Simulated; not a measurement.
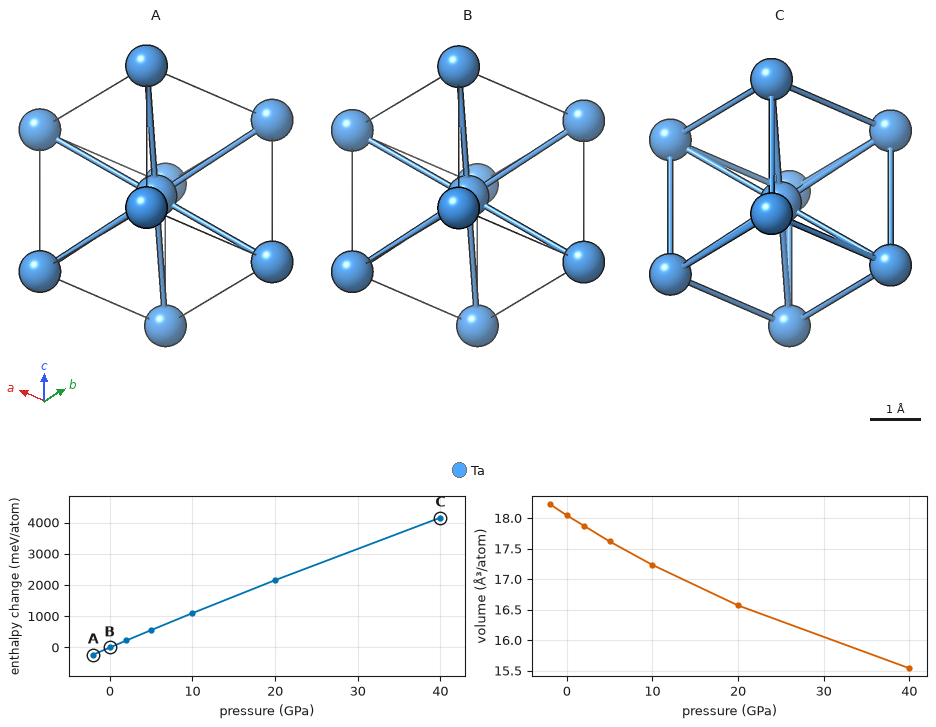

Members of a series of calculations on a crystal of Ta (set up in Im-3m), marked on the first curve. Style: ball-and-stick. Shown: the conventional cell (2 times the calculation's cell), from a free direction. Lengths and directions refer to the drawn axes.

Level of theory: DFT r2SCAN, scalar-relativistic, plane waves, PAW. Set-up: plane-wave cutoff 500 eV; k-point mesh 18 × 18 × 18; occupations gaussian; smearing width 0.1 eV; no spin polarisation.

**How does the crystal respond to pressure?**

The structure is relaxed at several pressures. A (pressure −2.0 GPa): enthalpy change −226 meV/atom, volume 18.23 Å³ per atom. B (pressure 0.0 GPa): enthalpy change 0.0 meV/atom, volume 18.04 Å³ per atom. C (pressure 40.0 GPa): enthalpy change 4156 meV/atom, volume 15.54 Å³ per atom. The rest compares A with C. Cell: a = b = c 3.316 → 3.144 Å (−5.2 %). Volume −14.8 %. Some distances before and after: Ta–Ta 3.316 → 3.144 Å, Ta–Ta 2.872 → 2.723 Å.

Time and hardware: 7 of the runs behind this took 12 to 24 s of wall time each (median 22 s), on one thread of Arm Neoverse V1. Of these: r2SCAN cell relaxation, 24 s. The hosts were shared, and the program was a development build.
